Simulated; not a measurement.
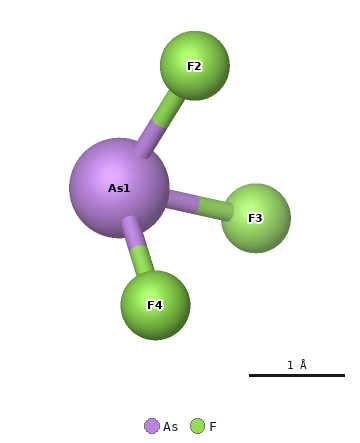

Fig. 1: The input geometry (ball-and-stick view of the molecule without its box, seen at an oblique angle; atoms are numbered from 1 in the order of the input). Bond lengths as drawn: As–F 1.77 to 1.78 Å.

Geometry relaxation, with input and output: AsF3

AsF3 (molecule in a box, 4 atoms in the cell), computed with DFT PBE+D3(BJ), scalar-relativistic, plane waves, PAW, no spin polarisation.

The structure derives from a Materials Project entry. It belongs to a series of runs on one base structure; here: molecule 1 of the crystal alone in a box. Figures and captions count atoms from 1; the log counts them from 0 in places.

**Log**
```
Engine: dft, x86_64-unknown-linux-gnu
Pseudopotentials: kind: paw
Pseudopotential: As, paw, valence charge 15, recommended cutoff 420 eV (normal), As.paw
Pseudopotential: F, paw, valence charge 7, recommended cutoff 420 eV (normal), F.paw
Functional definition: PBE
  parameter kappa = 0.804
  parameter beta = 0.06672455060314922
  exchange = pbe_x(kappa = kappa, mu = beta*pi^2/3)
  correlation = pbe_c(beta = beta)
Crystal: 4 atoms, lattice volume = 1402.770 Å³
Basis set: ecut = 420 eV, 27391 PW (Γ), exchange–correlation on 144×160×160 points (8 copies of the dense FFT grid, shifted against one another)
Bands: 22, of which v1, the nominal top of the filled ones, is band 18 counted from 1 (17 counted from 0)
Symmetry: 1 space group operations
Space group: P1 (ITA 1), of the structure as read, at distance tolerance 1.1e-4 Å
k-points: 1
Non-local potential: As, projectors of the file, l = 0: 2, l = 1: 2, l = 2: 3, l = 3: 1
Non-local potential: F, projectors of the file, l = 0: 2, l = 1: 2, l = 2: 1
PAW form: soft (Blöchl's): semilocal exchange-correlation on the pseudo side does not see the compensation charge
PAW one-centre angular grid: As, 590 points (default); XC on 64 Gauss nodes
PAW one-centre angular grid: F, 110 points (default); XC on 64 Gauss nodes
Initial density: superposition of atomic densities (neutral atoms: chi_scale 0, normalization atom), corrected by the library's trained network
Initial wavefunctions: pseudopotential atomic-orbital guess
Functional: x = pbe(κ = 0.804, μ = 0.2195149727645171), c = pbe(β = 0.06672455060314922)
SCF iter   1: F=—  HF=-7281.275270 eV  |F-HF|=—  |Δ(HF+E_count)|=         —  Δρ=1.21e-3  dr2=3.79e-2  ethr=1.77e-3  ⟨swp⟩=6.0  Hψ=111  notcnv=0
preconditioner: auto → Resta (q_TF=auto, 1.482 Å⁻¹)  ε∞=1.2  [insulator: Δε(μ)=6.415 eV  Ē_g=9.694 eV  σ=0.010 eV  W_gap=1.00  n_scr=80 (ndim 8)  ℏωp=4.4 eV  f_vac=0.917  D(μ)=0.00/eV (n_scr^D=0)  ε∞_Penn≈1.2  vacuum switching on, ρ_ref=6.8e-3 e/Å³]
SCF iter   2: F=—  HF=-7281.270067 eV  |F-HF|=—  |Δ(HF+E_count)|=   5.20e-3  Δρ=1.06e-3  dr2=1.00e-2  ethr=1.05e-4  ⟨swp⟩=3.0  Hψ=48  notcnv=0
SCF iter   3: F=—  HF=-7281.268861 eV  |F-HF|=—  |Δ(HF+E_count)|=   1.21e-3  Δρ=2.35e-4  dr2=1.03e-3  ethr=2.79e-5  ⟨swp⟩=3.0  Hψ=40  notcnv=0
SCF iter   4: F=—  HF=-7281.270341 eV  |F-HF|=—  |Δ(HF+E_count)|=   1.48e-3  Δρ=7.77e-5  dr2=1.00e-4  ethr=2.86e-6  ⟨swp⟩=5.0  Hψ=40  notcnv=0
SCF iter   5: F=—  HF=-7281.271031 eV  |F-HF|=—  |Δ(HF+E_count)|=   6.90e-4  Δρ=2.69e-5  dr2=8.04e-6  ethr=2.79e-7  ⟨swp⟩=5.0  Hψ=43  notcnv=0
iter 6 did not close the SCF: its close was put off until two iterations running show no level that it waits for move by more than its bar (scf_convergence_deferred on its scf_iter line)
SCF iter   6: F=-7281.271050 eV  HF=-7281.271050 eV  |F-HF|=5.38e-8  |Δ(HF+E_count)|=   1.85e-5  Δρ=8.23e-6  dr2=6.99e-7  ethr=6.94e-9  ⟨swp⟩=12.0  Hψ=107  notcnv=0
SCF iter   7: F=-7281.271050 eV  HF=-7281.271050 eV  |F-HF|=3.82e-7  |Δ(HF+E_count)|=   6.08e-8  Δρ=2.31e-6  dr2=3.36e-8  ethr=1.94e-9  ⟨swp⟩=4.0  Hψ=88  notcnv=0
SCF 1 converged in 7 iterations: F = -7281.271050 eV  dr2 = 3.36e-8
  greatest PAW one-centre occupation: 1.000 electrons in one spin orbital (limit 2), on the As atom at site 0 (counted from 0), in its partial waves of l = 2
relax step   1: F+E_penalty+E_count = -7281.27104999 eV  Δ(F+E_penalty+E_count) = +0.000e0 eV  max|allowed force component| = 1.267e0 eV/Å  Δτ_max = 0.0000 Å  (7 SCF iters, dr2 threshold 2.50e-6 eV, accepted)
Initial density: handed on by an earlier stage of this run
Initial wavefunctions: those handed on with the density
iter 1 solved again at ethr=1.63e-4 eV; its pass at ethr=3.10e-3 eV (dr2=5.86e-2 eV) is discarded
SCF iter   1: F=—  HF=-7281.334717 eV  |F-HF|=—  |Δ(HF+E_count)|=         —  Δρ=2.43e-3  dr2=5.77e-2  ethr=1.63e-4  ⟨swp⟩=1.0  Hψ=93  notcnv=0
preconditioner: auto → Resta (q_TF=auto, 1.482 Å⁻¹)  ε∞=1.2  [insulator: Δε(μ)=6.471 eV  Ē_g=9.712 eV  σ=0.010 eV  W_gap=1.00  n_scr=80 (ndim 8)  ℏωp=4.4 eV  f_vac=0.917  D(μ)=0.00/eV (n_scr^D=0)  ε∞_Penn≈1.2  vacuum switching on, ρ_ref=6.8e-3 e/Å³]
SCF iter   2: F=—  HF=-7281.317577 eV  |F-HF|=—  |Δ(HF+E_count)|=   1.71e-2  Δρ=1.35e-3  dr2=9.19e-3  ethr=1.60e-4  ⟨swp⟩=3.0  Hψ=39  notcnv=0
SCF iter   3: F=—  HF=-7281.316972 eV  |F-HF|=—  |Δ(HF+E_count)|=   6.05e-4  Δρ=6.84e-4  dr2=2.86e-3  ethr=2.55e-5  ⟨swp⟩=3.0  Hψ=50  notcnv=0
SCF iter   4: F=—  HF=-7281.316531 eV  |F-HF|=—  |Δ(HF+E_count)|=   4.40e-4  Δρ=2.11e-4  dr2=1.72e-4  ethr=7.95e-6  ⟨swp⟩=3.0  Hψ=38  notcnv=0
SCF iter   5: F=-7281.316546 eV  HF=-7281.316577 eV  |F-HF|=3.06e-5  |Δ(HF+E_count)|=   4.56e-5  Δρ=6.48e-5  dr2=3.78e-5  ethr=2.78e-7  ⟨swp⟩=6.0  Hψ=102  notcnv=0
SCF 2 converged in 5 iterations: F = -7281.316546 eV  dr2 = 3.78e-5
relax step   2: F+E_penalty+E_count = -7281.31654646 eV  Δ(F+E_penalty+E_count) = -4.550e-2 eV  max|allowed force component| = 3.580e-1 eV/Å  Δτ_max = 0.0612 Å  (5 SCF iters, dr2 threshold 1.00e-4 eV, accepted)
SCF iter   1: F=—  HF=-7281.324467 eV  |F-HF|=—  |Δ(HF+E_count)|=         —  Δρ=7.37e-4  dr2=2.53e-3  ethr=1.01e-4  ⟨swp⟩=4.0  Hψ=55  notcnv=0
preconditioner: auto → Resta (q_TF=auto, 1.482 Å⁻¹)  ε∞=1.2  [insulator: Δε(μ)=6.523 eV  Ē_g=9.870 eV  σ=0.010 eV  W_gap=1.00  n_scr=80 (ndim 8)  ℏωp=4.4 eV  f_vac=0.917  D(μ)=0.00/eV (n_scr^D=0)  ε∞_Penn≈1.2  vacuum switching on, ρ_ref=7.1e-3 e/Å³]
SCF iter   2: F=—  HF=-7281.323822 eV  |F-HF|=—  |Δ(HF+E_count)|=   6.46e-4  Δρ=3.15e-4  dr2=3.43e-4  ethr=7.04e-6  ⟨swp⟩=4.0  Hψ=47  notcnv=0
SCF iter   3: F=—  HF=-7281.323854 eV  |F-HF|=—  |Δ(HF+E_count)|=   3.19e-5  Δρ=1.59e-4  dr2=1.31e-4  ethr=9.52e-7  ⟨swp⟩=2.0  Hψ=38  notcnv=0
SCF iter   4: F=—  HF=-7281.323843 eV  |F-HF|=—  |Δ(HF+E_count)|=   1.08e-5  Δρ=5.49e-5  dr2=8.07e-6  ethr=3.63e-7  ⟨swp⟩=2.0  Hψ=38  notcnv=0
SCF iter   5: F=-7281.323848 eV  HF=-7281.323849 eV  |F-HF|=9.36e-7  |Δ(HF+E_count)|=   6.20e-6  Δρ=1.83e-5  dr2=2.15e-6  ethr=2.22e-8  ⟨swp⟩=8.0  Hψ=111  notcnv=0
SCF 3 converged in 5 iterations: F = -7281.323848 eV  dr2 = 2.15e-6
relax step   3: F+E_penalty+E_count = -7281.32384798 eV  Δ(F+E_penalty+E_count) = -7.302e-3 eV  max|allowed force component| = 1.569e-1 eV/Å  Δτ_max = 0.0138 Å  (5 SCF iters, dr2 threshold 8.01e-6 eV, accepted)
SCF iter   1: F=—  HF=-7281.325575 eV  |F-HF|=—  |Δ(HF+E_count)|=         —  Δρ=4.71e-4  dr2=9.66e-4  ethr=2.47e-5  ⟨swp⟩=4.0  Hψ=60  notcnv=0
preconditioner: auto → Resta (q_TF=auto, 1.482 Å⁻¹)  ε∞=1.2  [insulator: Δε(μ)=6.544 eV  Ē_g=9.917 eV  σ=0.010 eV  W_gap=1.00  n_scr=80 (ndim 8)  ℏωp=4.4 eV  f_vac=0.917  D(μ)=0.00/eV (n_scr^D=0)  ε∞_Penn≈1.2  vacuum switching on, ρ_ref=7.1e-3 e/Å³]
SCF iter   2: F=—  HF=-7281.325313 eV  |F-HF|=—  |Δ(HF+E_count)|=   2.62e-4  Δρ=1.92e-4  dr2=8.91e-5  ethr=2.68e-6  ⟨swp⟩=3.0  Hψ=47  notcnv=0
SCF iter   3: F=—  HF=-7281.325345 eV  |F-HF|=—  |Δ(HF+E_count)|=   3.27e-5  Δρ=7.46e-5  dr2=2.70e-5  ethr=2.47e-7  ⟨swp⟩=2.0  Hψ=36  notcnv=0
SCF iter   4: F=—  HF=-7281.325346 eV  |F-HF|=—  |Δ(HF+E_count)|=   1.04e-6  Δρ=3.41e-5  dr2=4.93e-6  ethr=7.49e-8  ⟨swp⟩=2.0  Hψ=33  notcnv=0
SCF iter   5: F=-7281.325348 eV  HF=-7281.325348 eV  |F-HF|=4.51e-7  |Δ(HF+E_count)|=   1.55e-6  Δρ=1.09e-5  dr2=3.43e-7  ethr=5.45e-9  ⟨swp⟩=8.0  Hψ=96  notcnv=0
SCF 4 converged in 5 iterations: F = -7281.325348 eV  dr2 = 3.43e-7
relax step   4: F+E_penalty+E_count = -7281.32534833 eV  Δ(F+E_penalty+E_count) = -1.500e-3 eV  max|allowed force component| = 1.662e-2 eV/Å  Δτ_max = 0.0089 Å  (5 SCF iters, dr2 threshold 1.96e-6 eV, accepted)
SCF iter   1: F=—  HF=-7281.325437 eV  |F-HF|=—  |Δ(HF+E_count)|=         —  Δρ=2.23e-5  dr2=4.71e-6  ethr=6.91e-8  ⟨swp⟩=2.0  Hψ=54  notcnv=0
preconditioner: auto → Resta (q_TF=auto, 1.482 Å⁻¹)  ε∞=1.2  [insulator: Δε(μ)=6.539 eV  Ē_g=9.911 eV  σ=0.010 eV  W_gap=1.00  n_scr=80 (ndim 8)  ℏωp=4.4 eV  f_vac=0.917  D(μ)=0.00/eV (n_scr^D=0)  ε∞_Penn≈1.2  vacuum switching on, ρ_ref=7.1e-3 e/Å³]
SCF iter   2: F=—  HF=-7281.325358 eV  |F-HF|=—  |Δ(HF+E_count)|=   7.84e-5  Δρ=8.92e-6  dr2=3.97e-7  ethr=1.31e-8  ⟨swp⟩=2.0  Hψ=40  notcnv=0
SCF iter   3: F=—  HF=-7281.325358 eV  |F-HF|=—  |Δ(HF+E_count)|=   2.77e-8  Δρ=4.31e-6  dr2=1.69e-7  ethr=2.78e-10  ⟨swp⟩=7.0  Hψ=101  notcnv=0
SCF iter   4: F=-7281.325358 eV  HF=-7281.325358 eV  |F-HF|=2.19e-9  |Δ(HF+E_count)|=   2.10e-8  Δρ=1.80e-6  dr2=1.66e-8  ethr=2.78e-10  ⟨swp⟩=5.0  Hψ=83  notcnv=0
SCF 5 converged in 4 iterations: F = -7281.325358 eV  dr2 = 1.66e-8
relax step   5: F+E_penalty+E_count = -7281.32535812 eV  Δ(F+E_penalty+E_count) = -9.782e-6 eV  max|allowed force component| = 1.564e-3 eV/Å  Δτ_max = 0.0005 Å  (4 SCF iters, accepted)
```

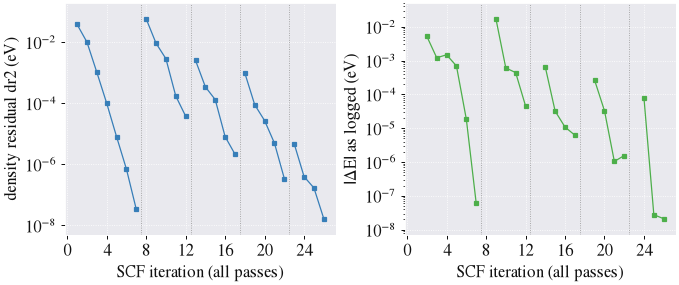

Fig. 2: Convergence of the self-consistent field: density residual dr2 and size of the energy change against the SCF iteration. The dotted lines part the SCF passes of the relaxation: geometry steps, rejected trials and re-solves on a re-selected basis. The 5 passes take 4 to 7 iterations each, 26 in all.

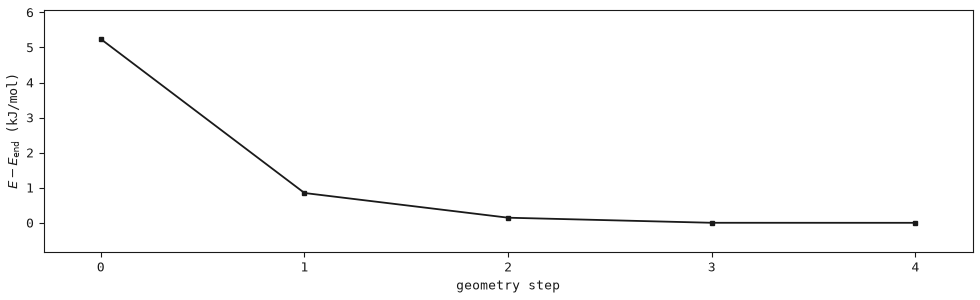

Fig. 3: Progress of the relaxation, step by step (the first geometry is step 0 here and step 1 in the log).

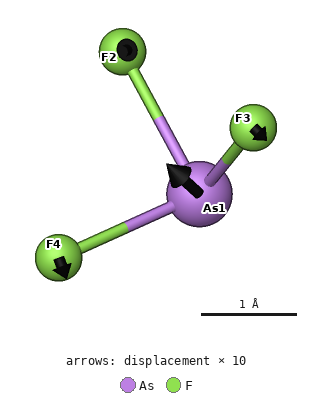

Fig. 4: The starting structure with the displacements as black arrows, magnified 10 times (ball-and-stick view of the molecule without its box, seen at a tilt). The two geometries are laid on each other by the best rigid fit. The largest move after the best rigid fit is that of As1, 0.054 Å. Largest moves by element: As 0.054 Å, F 0.030 Å. Among the contacts that change: As1–F2 1.777 → 1.748 Å, As1–F3 1.767 → 1.748 Å. Among the angles that change: F2–As1–F3 93.3° → 96.5°, F3–As1–F4 94.5° → 96.5°. Over 4 geometry steps the energy falls by 5.24 kJ/mol. The largest force component goes from 1.3 to 0.0016 eV/Å. (Atoms are counted from 1 in the order of the input.)

```
SCF converged after 4 iterations
Free energy (F): -7281.325358 eV
Harris-Foulkes:  -7281.325358 eV  (|F-HF|=2.19e-9)
Internal energy: -7281.325358 eV  (E = F + TS)
E sigma→0 (E₀):  -7281.325358 eV
Fermi energy:    -5.040355 eV
--- Per-component energies (eV) ---
  E_band       = -821.012682
  E_kinetic    = 716.406575
  E_local      = -11026.474544  (includes V_loc(G=0)·N_el)
  E_nonlocal   = -448.602821
  E_hartree    = 5143.361595
  E_xc         = -315.320941
  E_vxc        = -381.595836  (∫ρ·V_xc dr)
  E_paw        = -2437.359474  (= ΣΔE_a)
  E_vpaw       = 32.525620  (= ΣTr[D̂ρ^β])
  E_aug_tail   = 0.006188  (compensation charges beyond the density's cutoff)
  E_ewald      = 1086.707192
  E_disp       = -0.049128  (pairwise vdW)
  E_smearing   = -0.000000  (= −TS)
  E_closure    = 0.000000  (closes the sum)
  Σ components = -7281.325358   (vs F -7281.325358, Δ=0.00e0)
--- Forces (eV/Å), atoms counted from 1 ---
  atom   1  As     0.00010034    -0.00087802    -0.00127705
  atom   2  F     -0.00123075     0.00155863     0.00103878
  atom   3  F      0.00056040    -0.00003638     0.00010992
  atom   4  F      0.00057339    -0.00066419     0.00011923
  max |Σ_I F_I| component: 2.00e-5 eV/Å
--- Band table (eV) ---
  k-point 0: bands = ["-42.6328", "-42.6327", "-42.5013", "-42.5012", "-42.4302", "-30.1462", "-29.1421", "-29.1410", "-16.3556", "-12.1305", "-12.1294", "-11.2052", "-10.2630", "-10.2620", "-9.6433", "-9.6424", "-9.4376", "-8.3099", "-1.7708", "-1.7671", "-0.5040", "-0.0665"]
--- Relaxed structure (5 steps of the walk, 5 accepted, 0 SCFs on fresh bases) ---
  F+E_penalty+E_count = -7281.32535812 eV   max|allowed force component| = 1.564e-3 eV/Å
  atoms:
    - { symbol: As, position: [0.4376588448987668, 0.5224281765431105, 0.5444259993934154] }
    - { symbol: F, position: [0.5047597396593023, 0.3987746541487877, 0.48138467663813517] }
    - { symbol: F, position: [0.5777370587589037, 0.5875869515252274, 0.587954314755931] }
    - { symbol: F, position: [0.4199387889830273, 0.6006422353828744, 0.4140697003125188] }
```

**Trajectory as extended XYZ (Å, eV, eV/Å), 5 frames, from step=1 to step=5**
```
4
Lattice="10.7000 0.0000 0.0000 0.0000 11.5000 0.0000 0.0000 0.0000 11.4000" Properties=species:S:1:pos:R:3:forces:R:3 step=1 energy=-7281.27105
As    4.6446    6.0129    6.2436    1.2671  -0.0472  -1.1906
F     5.4144    4.6085    5.4737   -0.4959   0.3558   0.4763
F     6.1902    6.7456    6.6882   -0.5627  -0.1287   0.1081
F     4.5098    6.8915    4.7118   -0.2085  -0.1798   0.6062
4
Lattice="10.7000 0.0000 0.0000 0.0000 11.5000 0.0000 0.0000 0.0000 11.4000" Properties=species:S:1:pos:R:3:forces:R:3 step=2 energy=-7281.31655
As    4.6894    6.0101    6.2019    0.1896  -0.0564  -0.2152
F     5.4003    4.5636    5.4872   -0.1055   0.3574   0.1168
F     6.1901    6.7658    6.7186   -0.1995  -0.1253  -0.1514
F     4.4792    6.9190    4.7096    0.1136  -0.1780   0.2501
4
Lattice="10.7000 0.0000 0.0000 0.0000 11.5000 0.0000 0.0000 0.0000 11.4000" Properties=species:S:1:pos:R:3:forces:R:3 step=3 energy=-7281.32385
As    4.6843    6.0087    6.2057    0.1150  -0.0228  -0.1230
F     5.4011    4.5775    5.4873   -0.0583   0.1568   0.0609
F     6.1851    6.7604    6.7082   -0.0950  -0.0549  -0.0557
F     4.4885    6.9119    4.7162    0.0387  -0.0794   0.1173
4
Lattice="10.7000 0.0000 0.0000 0.0000 11.5000 0.0000 0.0000 0.0000 11.4000" Properties=species:S:1:pos:R:3:forces:R:3 step=4 energy=-7281.32535
As    4.6832    6.0079    6.2062   -0.0156   0.0033   0.0165
F     5.4008    4.5864    5.4879    0.0072  -0.0132  -0.0070
F     6.1817    6.7571    6.7027    0.0085   0.0036   0.0015
F     4.4934    6.9071    4.7206    0.0001   0.0063  -0.0114
4
Lattice="10.7000 0.0000 0.0000 0.0000 11.5000 0.0000 0.0000 0.0000 11.4000" Properties=species:S:1:pos:R:3:forces:R:3 step=5 energy=-7281.32536
As    4.6829    6.0079    6.2065    0.0001  -0.0009  -0.0013
F     5.4009    4.5859    5.4878   -0.0012   0.0016   0.0010
F     6.1818    6.7572    6.7027    0.0006   0.0000   0.0001
F     4.4933    6.9074    4.7204    0.0006  -0.0007   0.0001
```

The run was set up as follows.

**Input file**
```yaml
crystal:
  lattice:
    - [10.7, 0.0, 0.0]
    - [0.0, 11.5, 0.0]
    - [0.0, 0.0, 11.4]
  atoms:
    - { symbol: As, position: [0.4340766694, 0.5228569867, 0.5476841843] }
    - { symbol: F, position: [0.5060177629, 0.4007383351, 0.4801505068] }
    - { symbol: F, position: [0.5785202941, 0.5865750309, 0.5866830639] }
    - { symbol: F, position: [0.4214797059, 0.5992616649, 0.4133169361] }
basis:
  ecutwfc: 420
kpoints:
  mp_grid: { grid: [1, 1, 1] }
hamiltonian:
  xc: pbe
  dispersion: d3bj
scf:
  occupations: { method: gaussian, width: 0.01 }
output:
  forces: true
  eigenvalues: true
relax:
  adjacent_minimum: "off"
  f_tol: 0.01
  max_steps: 60
```

Run as:
```bash
dft run input.yaml --threads 4 --pin off --max-ram 9216MiB --backend cpu --events-out ev --progress --plain --runs-dir out
```

**Key numbers**

```csv
quantity,value
outcome,converged
electrons treated,36
free energy,−7281.3254 eV
Fermi energy,−5.040 eV
gap on the k-point mesh,6.54 eV
final volume,1402.77 Å³
largest force (length of the vector) at the end,0.002 eV/Å
hardware,"4 threads of Intel Xeon (Sapphire Rapids), 192 GiB of memory available, shared host"
wall time,8.9 s (CPU time 29 s)
peak memory,0.81 GiB
```
